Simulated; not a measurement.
System: WO₃.

The calculation's input:

```
crystal:
  lattice:
    - [7.57, 0.0, 0.0]
    - [0.0, 7.341, 0.0]
    - [0.0, 0.0, 7.754]
  atoms:
    - { symbol: W, position: [0.03, 0.25, 0.468] }
    - { symbol: W, position: [0.47, 0.75, 0.968] }
    - { symbol: W, position: [0.53, 0.25, 0.032] }
    - { symbol: W, position: [0.97, 0.75, 0.532] }
    - { symbol: W, position: [0.029, 0.25, 0.969] }
    - { symbol: W, position: [0.471, 0.75, 0.469] }
    - { symbol: W, position: [0.529, 0.25, 0.531] }
    - { symbol: W, position: [0.971, 0.75, 0.031] }
    - { symbol: O, position: [0.004, 0.25, 0.738] }
    - { symbol: O, position: [0.496, 0.75, 0.238] }
    - { symbol: O, position: [0.504, 0.25, 0.762] }
    - { symbol: O, position: [0.996, 0.75, 0.262] }
    - { symbol: O, position: [0.0, 0.0, 0.0] }
    - { symbol: O, position: [0.5, 0.0, 0.5] }
    - { symbol: O, position: [0.5, 0.5, 0.5] }
    - { symbol: O, position: [0.0, 0.5, 0.0] }
    - { symbol: O, position: [0.0, 0.0, 0.5] }
    - { symbol: O, position: [0.5, 0.0, 0.0] }
    - { symbol: O, position: [0.5, 0.5, 0.0] }
    - { symbol: O, position: [0.0, 0.5, 0.5] }
    - { symbol: O, position: [0.015, 0.25, 0.224] }
    - { symbol: O, position: [0.485, 0.75, 0.724] }
    - { symbol: O, position: [0.515, 0.25, 0.276] }
    - { symbol: O, position: [0.985, 0.75, 0.776] }
    - { symbol: O, position: [0.269, 0.25, 0.973] }
    - { symbol: O, position: [0.231, 0.75, 0.473] }
    - { symbol: O, position: [0.769, 0.25, 0.527] }
    - { symbol: O, position: [0.731, 0.75, 0.027] }
    - { symbol: O, position: [0.278, 0.25, 0.529] }
    - { symbol: O, position: [0.222, 0.75, 0.029] }
    - { symbol: O, position: [0.778, 0.25, 0.971] }
    - { symbol: O, position: [0.722, 0.75, 0.471] }
kpoints:
  mp_grid: { grid: [3, 3, 3] }
scf:
  occupations: { method: fermi_dirac, width: 0.02 }
hamiltonian:
  xc: pbe
  pseudopotentials: { kind: paw }
output:
  forces: true
  stress: true
  populations: true
  efg: { quadrupole_moments_barn: { O: -0.02558 }, contact_densities: true }
  write_density: true
  write_potential: true
  elf: true
  volumetric_format: npy
relax:
  f_tol: 0.02
  max_steps: 60
```

Run with:

```sh
dft run input.yaml --threads 4 --pin off --max-ram 8192MiB --backend cpu --events-out ev --progress --plain --runs-dir out
```

The fields are those of the relaxed geometry.

Space group Pbcm; computed pressure about 11 GPa in this cell.

Theory: DFT, PBE, plane-wave PAW, default files, scalar-relativistic.

Q: What can the converged valence pseudo-density and electron localisation function tell about the bonding?

A: W–O (1.87 Å): the density is about 1.2 e/Å³ at the midpoint; the ELF peaks at about 0.80 in the valence shell of O, 0.5 Å from its nucleus, and drops to about 0.25 between the two atoms.

Q: Metal or insulator at this level of theory?

A: It is gapped, with a Kohn–Sham gap of 1.3 eV on the k-point mesh, an upper bound to the gap of this method.

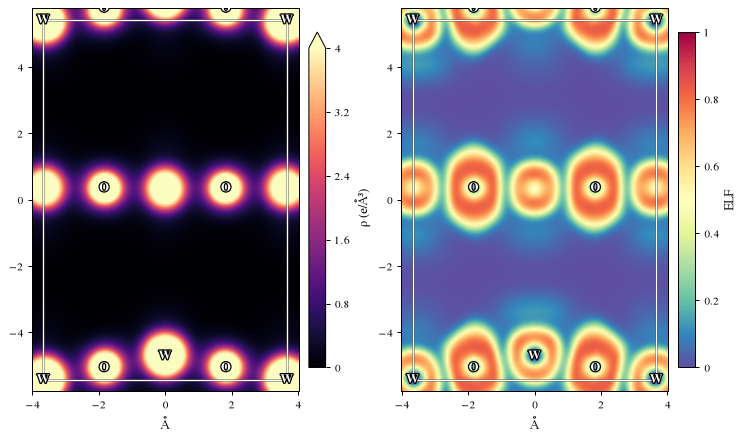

Computed valence pseudo-density and electron localisation function on the (101̄) plane of the calculation cell, in this order. Atoms just off the plane (W, 0.3 Å away) can leave unmarked features too.

The density is the valence pseudo-density of a PAW calculation; it isn't the true density close to the nuclei.

Time and hardware: the run behind this (32 atoms in its input) took 85 s of wall time on 4 threads of Intel Xeon Platinum 8259CL (Skylake/Cascade Lake). The host was shared, so the time is rough. The program was a development build.
